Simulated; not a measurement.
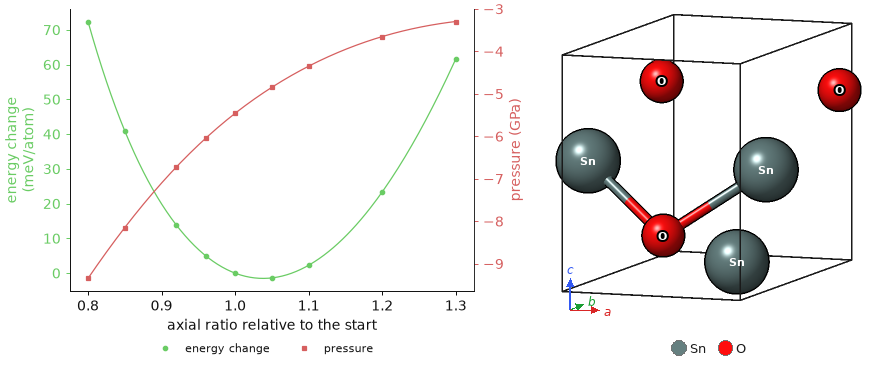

Method: deformation of a crystal at fixed volume, lengths along the axis scaled against those across it, fractional coordinates fixed, by plane-wave density functional theory with PAW datasets, free energies less that of the undisturbed cell, pressure positive in compression; scalar-relativistic. Level: LDA, no spin polarisation.

- wave cutoff: 420 eV
- k mesh: 10×6×8
- occupations: Gaussian
- smearing width: 0.05 eV
- k shift: (0, 0, 0) (mesh steps)
- start: as given
- path: axial
- axis direction: (0, 0, 1) (Cartesian unit vector)

Structure:
```
CELL_PARAMETERS angstrom
3.35500 0.00000 0.00000
0.00000 5.67410 0.00000
0.00000 0.00000 4.22197
ATOMIC_POSITIONS crystal
Sn 0.00000 0.23191 0.51314
Sn 0.50000 0.76809 0.01314
O 0.00000 0.89125 0.73686
O 0.50000 0.10875 0.23686
```

Energy change and pressure against relative axial ratio for SnO, space group Pmn2_1 (No. 31). The cell is drawn beside the plot.

The energy change is 72.40 meV/atom at relative axial ratio 0.80 and 61.63 meV/atom at 1.30; the lowest computed point is at relative axial ratio 1.05 (−1.37 meV/atom), in a single well. The pressure rises from −9.345 GPa at relative axial ratio 0.80 to −3.296 GPa at 1.30.

Note: reference crystal is not relaxed; the atomic fractions, and in a volume scan the shape, are frozen while scaling, which makes layered, chain and framework solids too stiff.

Cost: 9 of the runs behind this (LDA single point; inputs of 4 atoms) took 17 to 36 s of wall time each (median 19 s), on one thread of Arm Neoverse V1. Launch command: `dft run input.yaml --threads 1 --pin off --max-ram 2560MiB --backend cpu --events-out ev --progress --plain --runs-dir out`. The hosts were shared, so the times are rough. The program was a development build.
